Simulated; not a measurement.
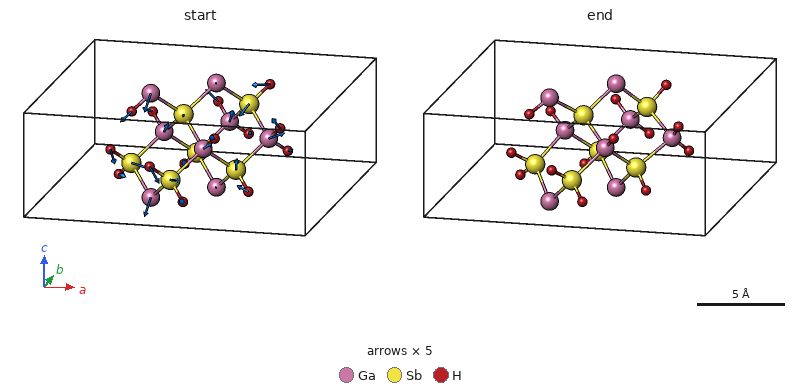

The structure of a wire of composition Ga3Sb3H7 before (left) and after (right) a relaxation, at one scale. The blue arrows give the displacements (the part carried along by the change of the cell is left out), 5 times their true length.

The picture is a ball-and-stick view of the cell of the calculation, with the vacuum cut short, seen slightly off an axis.

Case: wire along [0 0 1], 12 atoms a period, capped with H.

Method: DFT PBE, scalar-relativistic, plane waves, PAW.

Input file:
```yaml
crystal:
  lattice:
    - [18.7, 0.0, 0.0]
    - [0.0, 19.0, 0.0]
    - [0.0, 0.0, 6.2138412689]
  atoms:
    - { symbol: Ga, position: [0.5436975763, 0.5430076146, 0.0] }
    - { symbol: Sb, position: [0.6267703206, 0.6247686839, 0.75] }
    - { symbol: Ga, position: [0.5436975763, 0.3794854759, 0.5] }
    - { symbol: Ga, position: [0.5436975763, 0.7065297533, 0.5] }
    - { symbol: Sb, position: [0.2944793436, 0.4612465453, 0.25] }
    - { symbol: Sb, position: [0.6267703206, 0.4612465453, 0.25] }
    - { symbol: Ga, position: [0.3775520879, 0.5430076146, 0.5] }
    - { symbol: Ga, position: [0.7098430648, 0.5430076146, 0.5] }
    - { symbol: Sb, position: [0.4606248321, 0.2977244066, 0.25] }
    - { symbol: Sb, position: [0.4606248321, 0.6247686839, 0.25] }
    - { symbol: Ga, position: [0.3775520879, 0.3794854759, 0.0] }
    - { symbol: Sb, position: [0.4606248321, 0.4612465453, 0.75] }
    - { symbol: H, position: [0.6795654521, 0.6767302082, 0.9088822304] }
    - { symbol: H, position: [0.5921702995, 0.3317781116, 0.6458743285] }
    - { symbol: H, position: [0.5921702995, 0.7542371176, 0.3541256715] }
    - { symbol: H, position: [0.4952248532, 0.7542371176, 0.6458743285] }
    - { symbol: H, position: [0.2416842121, 0.5132080695, 0.0911177696] }
    - { symbol: H, position: [0.2416842121, 0.409285021, 0.4088822304] }
    - { symbol: H, position: [0.6795654521, 0.409285021, 0.0911177696] }
    - { symbol: H, position: [0.3290793647, 0.590714979, 0.6458743285] }
    - { symbol: H, position: [0.7583157879, 0.590714979, 0.3541256715] }
    - { symbol: H, position: [0.7583157879, 0.4953002503, 0.6458743285] }
    - { symbol: H, position: [0.5134199637, 0.2457628824, 0.0911177696] }
    - { symbol: H, position: [0.4078297005, 0.2457628824, 0.4088822304] }
    - { symbol: H, position: [0.4078297005, 0.6767302082, 0.0911177696] }
    - { symbol: H, position: [0.3290793647, 0.3317781116, 0.8541256715] }
basis:
  ecutwfc: 420
kpoints:
  mp_grid: { grid: [1, 1, 9] }
hamiltonian:
  xc: pbe
scf:
  occupations: { method: gaussian, width: 0.05 }
output:
  forces: true
  stress: true
  eigenvalues: true
  populations: true
  write_density: true
  write_potential: true
  elf: true
  volumetric_format: npy
relax:
  adjacent_minimum: "off"
  f_tol: 0.02
  max_steps: 45
  cell: { fix: [a, b, alpha, beta, gamma], stress_tol: 0.03 }
```

Command:
```bash
dft run input.yaml --threads 4 --pin off --max-ram 11264MiB --backend cpu --events-out ev --progress --plain --runs-dir out
```

Describe what moved and what it gained.

Answer. After 5 accepted moves (7 points after the start) the energy has fallen by 0.814 eV per cell of the calculation. The largest force component goes from 0.88 to 0.015 eV/Å. The line search rejected the trial step at point 3 of the run, counted from 0. At 1 point the geometry stayed and the basis and grid were re-selected for the new cell (energy shift of 1.3 meV per cell of the calculation at most each time). The largest move relative to the centre of the atoms is that of H13, 0.25 Å. Largest moves by element: H 0.25 Å, Ga 0.24 Å, Sb 0.23 Å. Along the periodic axis the drawn cell goes c 6.214 → 6.182 Å (−0.5 %). Among the contacts that change: Ga4–Sb10 2.691 → 2.733 Å, Ga11–Sb12 2.691 → 2.650 Å, Ga3–Sb9 2.691 → 2.715 Å, Ga1–Sb2 2.691 → 2.667 Å. Bond angles that change, for instance: H15–Ga4–H16 109.5° → 126.0°, H23–Sb9–H24 109.5° → 95.7°, Sb2–Ga4–Sb10 109.5° → 96.5°. Cost: 3 min on 4 threads of AMD EPYC 9R45 96-Core Processor (Zen 5), with other jobs on the host, peak memory 5.1 GiB.
